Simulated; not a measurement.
**Run report: Sr₂IN, single-point calculation (part 1 of 2)**

The run: single-point calculation of Sr₂IN (slab, 8 atoms in the cell). Method and program: DFT r2SCAN, scalar-relativistic, plane waves, PAW, no spin polarisation.

The structure derives from an entry of the Crystallography Open Database. It belongs to a series of runs on one base structure; here: (0 0 1) slab cut from the bulk. Figures and captions count atoms from 1; the log counts them from 0 in places.

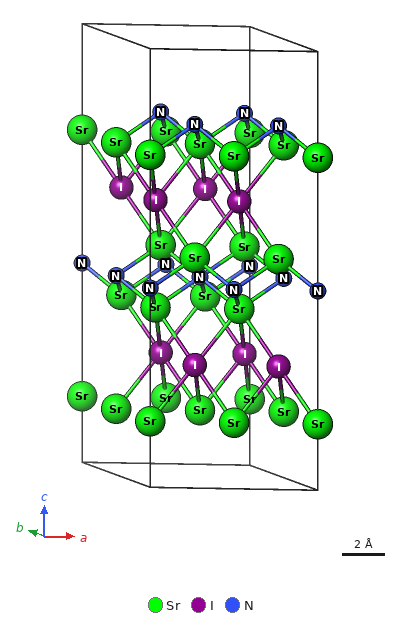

**Figure 1.** The structure (ball-and-stick view of the 2 × 2 repeat of the cell, with the vacuum cut short, seen slightly off an axis).

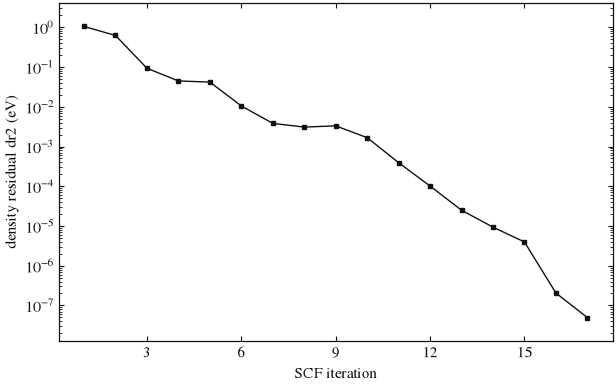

**Figure 2.** Convergence of the self-consistent field: density residual dr2 against the SCF iteration. The residual falls almost steadily, with no more than small rises.

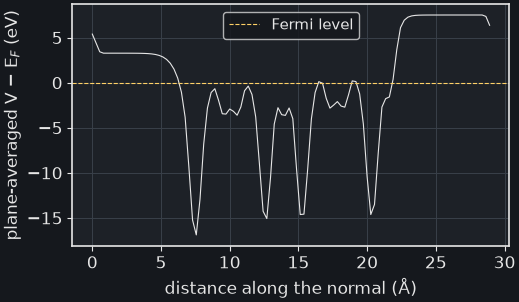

**Figure 3.** Plane average of the electrostatic potential energy of an electron across the cell, from the Fermi level. The vacuum level lies 7.51 eV above the Fermi level on the upper side and 3.27 eV on the lower.

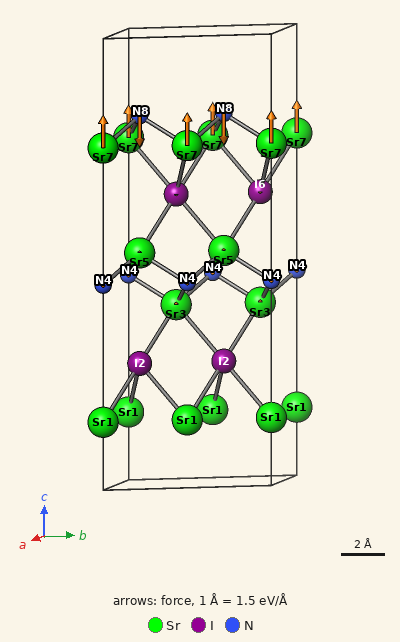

**Figure 4.** Forces on the atoms as orange arrows (ball-and-stick view of the 1 × 2 repeat of the cell, with the vacuum cut short, seen slightly off an axis; atoms are numbered from 1 in the order of the input); the smallest are left out. The largest act on Sr7 (2.37 eV/Å); N8 (2.27 eV/Å). The geometry is not a stationary point of this energy.

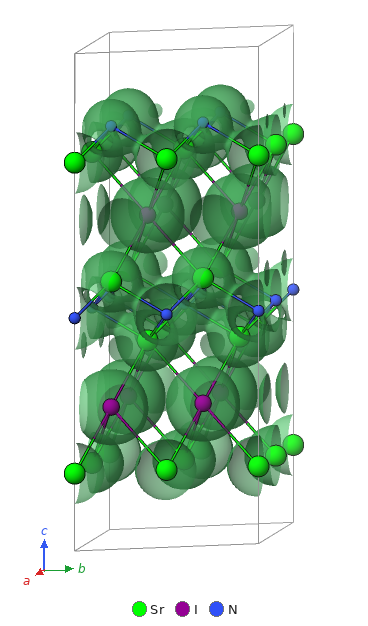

**Figure 5.** Isosurface of the valence pseudo-density at 0.15 e/Å³ (green), seen slightly off an axis. Sticks mark near contacts. At this value the density is joined into sheets; it holds about 90 % of the electrons treated as valence (semicore included). It is pinched off along the Sr–I (3.45 Å) contacts. On the grid the lowest density along these lines, outside the cores, is 0.22 e/Å³ (Sr–N, 2.66 Å) and 0.09 e/Å³ (Sr–I, 3.45 Å). The plotted fields are those of the smooth pseudo-waves, so they aren't physical inside the PAW spheres.

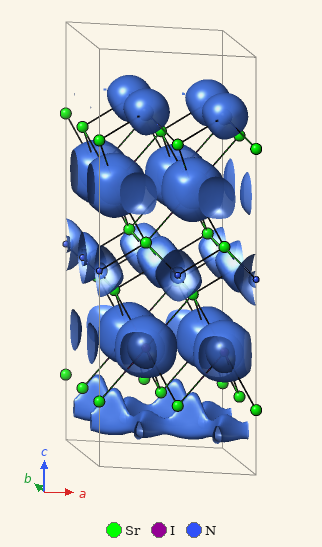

**Figure 6.** Isosurface of the ELF at 0.65 (blue), seen slightly off an axis. Only the valence region is drawn (cores and ρ < 0.01 e/Å³ removed). Sticks mark near contacts. Counts are for one cell; the picture repeats the cell along the surface. Along the contacts the grid gives the following. Sr–N (2.66 Å): the ELF peaks at about 0.80 in the valence shell of N, 0.7 Å from its nucleus, and drops to about 0.10 between the two atoms; a polar contact without a shared pair, in a metal. Sr–I (3.45 Å): the ELF peaks at about 0.75 in the valence shell of I, 1.3 Å from its nucleus, and drops to about 0.05 between the two atoms; a polar contact without a shared pair, in a metal.

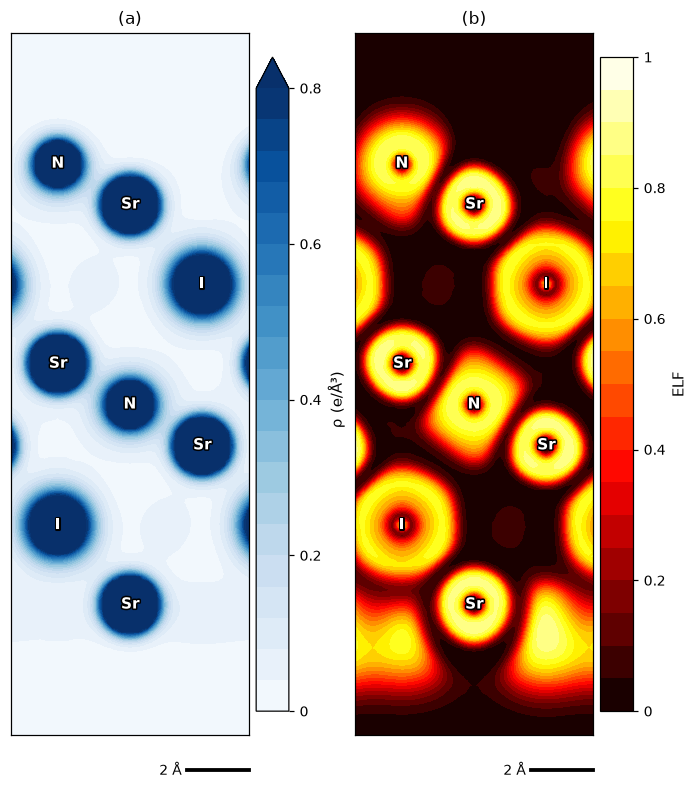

**Figure 7.** (a) valence pseudo-density; (b) electron localisation function on the (110) plane of the calculation cell, a cut from vacuum to vacuum. The section cuts through Sr, I and N sites. Sr–N (2.66 Å): the density is about 0.22 e/Å³ at the midpoint; the ELF peaks at about 0.80 in the valence shell of N, 0.7 Å from its nucleus, and drops to about 0.10 between the two atoms (a polar contact without a shared pair, in a metal). Sr–I (3.45 Å): ρ at the midpoint is about 0.11 e/Å³, with its minimum of 0.09 e/Å³ about 1.6 Å from Sr; the ELF peaks at about 0.75 in the valence shell of I, 1.3 Å from its nucleus, and drops to about 0.05 between the two atoms (no shared pair; the contact is polar). The density dies away to nearly zero in the vacuum. The strong features right at Sr lie inside the PAW spheres (semicore, d or f shells) and say nothing about bonding.

The input that produced these results follows, with the program's output.

The input:
```yaml
crystal:
  lattice:
    - [4.0156442113, 0.0, 0.0]
    - [-2.0078221057, 3.4776498996, 0.0]
    - [0.0, 0.0, 29.1796254705]
  atoms:
    - { symbol: Sr, position: [0.0, 0.0, 0.2570286588] }
    - { symbol: I, position: [0.6666666667, 0.3333333333, 0.3447527978] }
    - { symbol: Sr, position: [0.3333333333, 0.6666666667, 0.4324769368] }
    - { symbol: "N", position: [0.0, 0.0, 0.4774923123] }
    - { symbol: Sr, position: [0.6666666667, 0.3333333333, 0.5225076877] }
    - { symbol: I, position: [0.3333333333, 0.6666666667, 0.6102318267] }
    - { symbol: Sr, position: [0.0, 0.0, 0.6979559657] }
    - { symbol: "N", position: [0.6666666667, 0.3333333333, 0.7429713412] }
basis:
  ecutwfc: 500
kpoints:
  mp_grid: { grid: [9, 9, 1] }
hamiltonian:
  xc: r2scan
scf:
  occupations: { method: gaussian, width: 0.05 }
output:
  forces: true
  stress: true
  eigenvalues: true
  write_density: true
  write_potential: true
  elf: true
  volumetric_format: npy
efield:
  axis: 3
  dipole_correction: true
  ramp_width: 0.04
```

Launch command:
```bash
dft run input.yaml --threads 1 --pin off --max-ram 3072MiB --backend cpu --events-out ev --progress --plain --runs-dir out
```

Output:
```
Engine: dft, x86_64-unknown-linux-gnu
Pseudopotentials: kind: paw
Pseudopotential: Sr, paw, valence charge 10, recommended cutoff 500 eV (meta_gga), Sr.paw
Pseudopotential: I, paw, valence charge 17, recommended cutoff 500 eV (meta_gga), I.paw
Pseudopotential: N, paw, valence charge 5, recommended cutoff 500 eV (meta_gga), N.paw
Functional definition: r2SCAN
  parameter k0 = 0.174
  parameter k1 = 0.065
  parameter a1 = 4.9479
  exchange = r2scan_x(k0 = k0, k1 = k1, a1 = a1)
  correlation = r2scan_c
Crystal: 8 atoms, lattice volume = 407.494 Å³
Basis set: ecut = 500 eV, 10445 PW (Γ), exchange–correlation on 120×120×864 points (64 copies of the dense FFT grid, shifted against one another)
Bands: 51, of which v1, the nominal top of the filled ones, is band 42 counted from 1 (41 counted from 0)
Symmetry: 6 space group operations
Space group: P3m1 (ITA 156), of the structure as read, at distance tolerance 7.4e-5 Å
k-points: 12 of 81 (time reversal used)
Non-local potential: Sr, projectors of the file, l = 0: 3, l = 1: 2, l = 2: 2
Non-local potential: I, projectors of the file, l = 0: 2, l = 1: 2, l = 2: 2, l = 3: 2
Non-local potential: N, projectors of the file, l = 0: 2, l = 1: 2, l = 2: 1
PAW form: soft (Blöchl's): semilocal exchange-correlation on the pseudo side does not see the compensation charge
PAW frozen core: Sr, regenerated for the run's functional (the file was generated under x = pbe(κ = 0.804, μ = 0.2195149727645171), c = pbe(β = 0.06672455060314922))
PAW frozen core: I, regenerated for the run's functional (the file was generated under x = pbe(κ = 0.804, μ = 0.2195149727645171), c = pbe(β = 0.06672455060314922))
PAW frozen core: N, regenerated for the run's functional (the file was generated under x = pbe(κ = 0.804, μ = 0.2195149727645171), c = pbe(β = 0.06672455060314922))
PAW one-centre angular grid: Sr, 302 points (default); XC on 160 Gauss nodes
PAW one-centre angular grid: I, 590 points (default); XC on 160 Gauss nodes
PAW one-centre angular grid: N, 302 points (default); XC on 160 Gauss nodes
Initial density: superposition of atomic densities (neutral atoms: chi_scale 0, normalization atom), corrected by the library's trained network
Initial wavefunctions: pseudopotential atomic-orbital guess
Functional: x = r2scan, c = r2scan; τ floored in thin density (d = 2e-4 eV/Å³)
```

The r2SCAN single point behind this (8 atoms in its input) took 73 s on one thread (processor not recorded). The program was a development build.
